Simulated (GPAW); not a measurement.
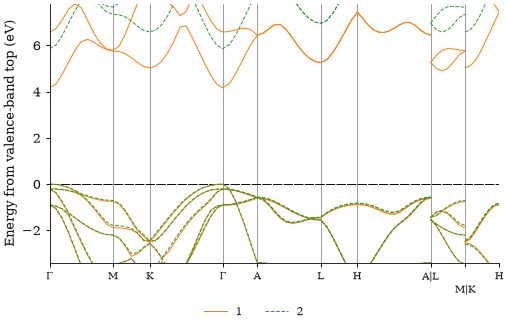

Band structures of wurtzite AlN, space group P6_3mc (No. 186), 4 atoms in the cell (a = 3.113 Å, c = 4.981 Å (hexagonal axes)), by two methods on the same cell. Each is counted from its own valence-band top.

Q: Which curve is which? The methods: PBE (GPAW LCAO), TASK (GPAW).

A: 1 is PBE (GPAW LCAO); 2 is TASK (GPAW). PBE (GPAW LCAO) gives a gap of 4.17 eV along the path and TASK (GPAW) gives a gap of 5.87 eV along the path.

Settings. PBE (GPAW LCAO): GPAW PAW data sets (gpaw-data 1.2.1), lcao:dzp basis, no spin polarisation, no spin-orbit coupling, 7×7×4 k mesh, Fermi-Dirac smearing of 0.05 eV (GPAW 26.7.0). TASK (GPAW): GPAW PAW data sets (gpaw-data 1.2.1), no spin polarisation, no spin-orbit coupling, 7×7×4 k mesh, 800 eV cutoff, Fermi-Dirac smearing of 0.05 eV (GPAW).

Bands are joined in order of energy. The two runs differ in basis as well. PBE (GPAW LCAO): the basis of atomic orbitals isn't converged, which shifts gaps and empty levels. LDA, GGA and most meta-GGA functionals understate gaps. TASK (GPAW): the PAW data sets were made with another functional.

Wall time of the runs with 4 atoms in the input: TASK band structure, 2 min on one thread of AMD EPYC 9R14 (Zen 4); PBE band structure, 2.1 min on one thread of Intel Xeon 6975P-C (Granite Rapids). The times give a sense of scale, and aren't a controlled comparison. The hosts were shared with other jobs.
